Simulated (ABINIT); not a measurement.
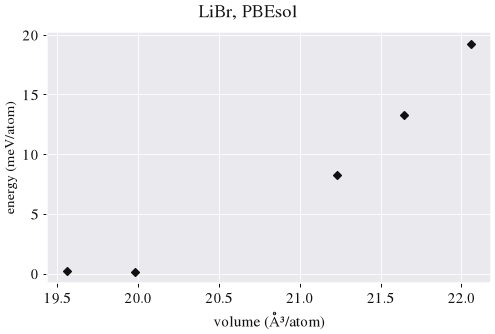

Plotted: energy against volume for LiBr, space group Fm-3m (No. 225).

Cell as given: a = 3.890 Å, b = 3.890 Å, c = 3.890 Å, α = 60.00°, β = 60.00°, γ = 60.00°; 2 atoms.

Method: plane-wave DFT, no spin polarisation; energies at scaled volumes of the given cell, shape and fractions fixed, counted from the fit's minimum, third-order Birch-Murnaghan fit (ABINIT 10.8.3). Level: PBEsol.

k mesh 8×8×8; occupations Fermi–Dirac; smearing width 0.05 eV; potentials PseudoDojo NC SR PBEsol v0.4.1 standard; wave cutoff 1007 eV.

The points at volume 20.40 Å³/atom and 20.81 Å³/atom are left out of the plot. What values does the calculation give there?

```json
{"volume (Å³/atom)": "20.40", "energy (meV/atom)": "1.57"}
{"volume (Å³/atom)": "20.81", "energy (meV/atom)": "4.32"}
```

Caveats: pressures at fixed basis lie under the slope of the energies.

Run time: the PBEsol equation of state behind this (2 atoms in its input) needed 60 s (wall time) on 4 MPI ranks of Intel Xeon Platinum 8259CL (Skylake/Cascade Lake). The command was `mpirun --bind-to none -np 4 abinit run.abi > log 2>&1`. The host was shared with other jobs, which can slow a run.
